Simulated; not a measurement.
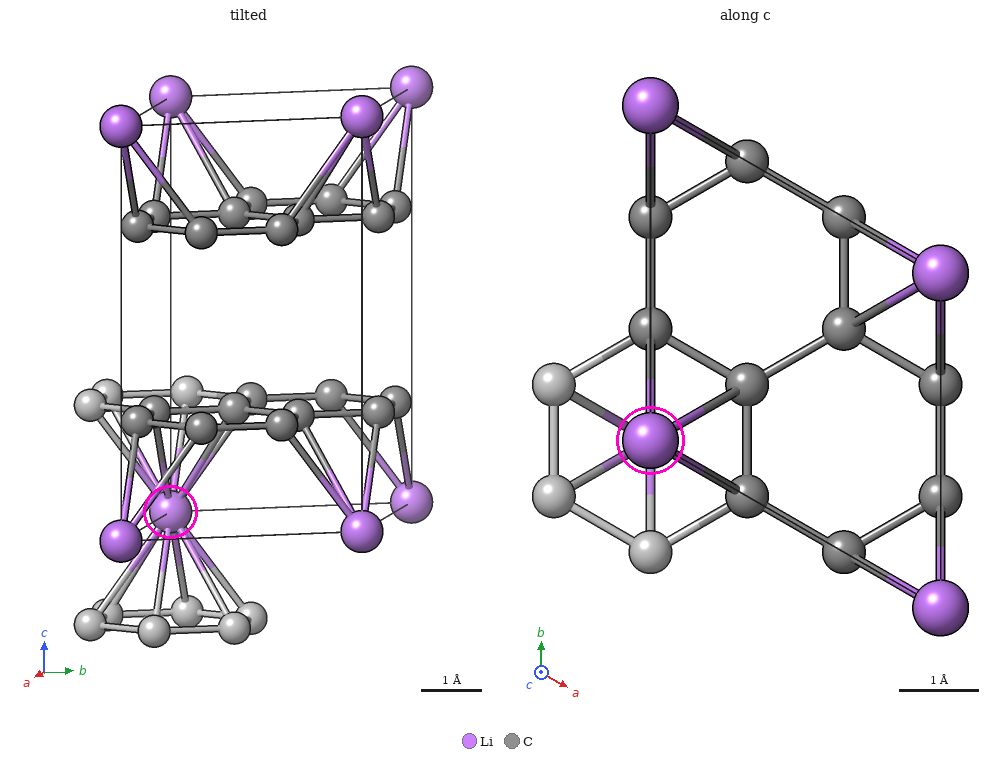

A ball-and-stick rendering, viewed slightly off an axis and along the c axis. The parallelepiped is the conventional unit cell. The neighbours of the ringed atom that lie outside the box are added in fainter colours.

The lattice constants are a = 4.28 Å, b = 4.28 Å, c = 7.03 Å, α = 90.00°, β = 90.00°, γ = 120.00°.

**Count the atoms and give the formula.**

LiC12. The cell holds 1 Li, 12 C, counting shared atoms by their share.

**Describe the circled atom and its bonds.**

It is the only lithium atom in the cell, bonded to twelve C at about 2.3 Å.

**Identify the space group.**

P6/mmm (No. 191), with Li on 1a and C on 12n.

**Describe the bonded network.**

The bonds build LiC12 layers parallel to (001).

Its origin is a structure listed in the Materials Project. Earlier steps of the study may have refined or changed the cell and positions. The program was used for an electronic-structure calculation on it.

The run behind this (13 atoms in its input) took 12 s on one thread of AMD EPYC 9R14 (Zen 4), with a peak memory of 0.7 GiB. The host was shared with other jobs. The program was a development build.
